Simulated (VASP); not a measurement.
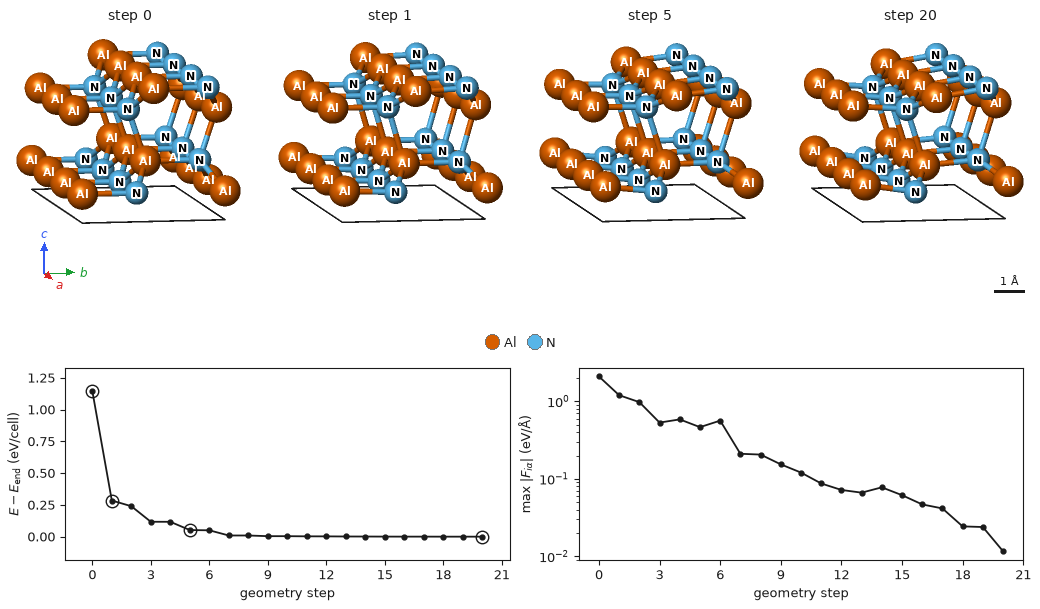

Frames of a relaxation of a slab of composition AlN, marked on the history of the run. The picture is a ball-and-stick view of the 3 × 1 repeat of the cell, outlined in the plane, without the vacuum, seen slightly off an axis.

The run lets the atoms move in a fixed cell.

Method: Kohn-Sham DFT of a periodic cell, PBEsol, VASP PAW PBE potentials, recommended in VASP.

Input
```
SYSTEM = AlN
ALGO = Normal
DIPOL = 0.5 0.5 0.500
EDIFF = 1E-6
EDIFFG = -0.015
ENCUT = 520
GGA = PS
IBRION = 2
IDIPOL = 3
ISIF = 2
ISMEAR = 0
KPAR = 8
LASPH = .TRUE.
LCHARG = .FALSE.
LDIPOL = .TRUE.
LREAL = .FALSE.
LWAVE = .FALSE.
NELM = 60
NSW = 100
PREC = Accurate
SIGMA = 0.05
```

Launched with:
```bash
cat potpaw_PBE.64/Al/POTCAR potpaw_PBE.64/N/POTCAR > POTCAR
mpirun -np 8 vasp_std > vasp.out
```

### Describe the path.

Over 20 geometry steps the energy falls by 1.146 eV per cell of the calculation. Largest force component: 2.1 eV/Å at the start, 0.012 eV/Å at the end. The largest moves relative to the structure's centre, 0.33 Å, are those of Al atoms. Largest moves by element: Al 0.33 Å, N 0.05 Å. The cell stays as it was. Near-neighbour distances that change, for instance: Al–N 1.894 → 2.053 Å, Al–N 1.893 → 1.774 Å, Al–N 1.894 → 1.813 Å, Al–N 1.893 → 1.879 Å. Among the angles between lasting bonds that change: Al–N–Al 110.5° → 100.3°, N–Al–N 108.4° → 117.1°, N–Al–N 110.5° → 118.3°. From step 0 to 1: Al atoms move most (0.13 Å), energy −0.861 eV per cell of the calculation. From step 1 to 5: Al atoms move most (0.16 Å), energy −0.233 eV per cell of the calculation. From step 5 to 20: N atoms move most (0.08 Å), energy −52.1 meV per cell of the calculation.

```json
{"step": "0", "E − E(0), meV/atom": "0.00", "largest force component, eV/Å": "2.0962"}
{"step": "1", "E − E(0), meV/atom": "-107.66", "largest force component, eV/Å": "1.2015"}
{"step": "2", "E − E(0), meV/atom": "-113.27", "largest force component, eV/Å": "0.9783"}
{"step": "3", "E − E(0), meV/atom": "-128.57", "largest force component, eV/Å": "0.5330"}
{"step": "4", "E − E(0), meV/atom": "-128.60", "largest force component, eV/Å": "0.5858"}
{"step": "5", "E − E(0), meV/atom": "-136.73", "largest force component, eV/Å": "0.4653"}
{"step": "6", "E − E(0), meV/atom": "-136.96", "largest force component, eV/Å": "0.5648"}
{"step": "7", "E − E(0), meV/atom": "-142.07", "largest force component, eV/Å": "0.2110"}
{"step": "8", "E − E(0), meV/atom": "-142.07", "largest force component, eV/Å": "0.2060"}
{"step": "9", "E − E(0), meV/atom": "-142.73", "largest force component, eV/Å": "0.1541"}
{"step": "10", "E − E(0), meV/atom": "-142.75", "largest force component, eV/Å": "0.1207"}
{"step": "11", "E − E(0), meV/atom": "-142.90", "largest force component, eV/Å": "0.0873"}
{"step": "12", "E − E(0), meV/atom": "-142.94", "largest force component, eV/Å": "0.0720"}
{"step": "13", "E − E(0), meV/atom": "-143.06", "largest force component, eV/Å": "0.0664"}
{"step": "14", "E − E(0), meV/atom": "-143.10", "largest force component, eV/Å": "0.0778"}
{"step": "15", "E − E(0), meV/atom": "-143.16", "largest force component, eV/Å": "0.0617"}
{"step": "16", "E − E(0), meV/atom": "-143.19", "largest force component, eV/Å": "0.0469"}
{"step": "17", "E − E(0), meV/atom": "-143.19", "largest force component, eV/Å": "0.0416"}
{"step": "18", "E − E(0), meV/atom": "-143.22", "largest force component, eV/Å": "0.0244"}
{"step": "19", "E − E(0), meV/atom": "-143.22", "largest force component, eV/Å": "0.0239"}
{"step": "20", "E − E(0), meV/atom": "-143.23", "largest force component, eV/Å": "0.0117"}
```

The PBEsol relaxation behind this (8 atoms in its input) took 7.3 min on 8 MPI ranks of AMD EPYC 7R13 (Zen 3). The host was shared with other jobs, which can slow a run.
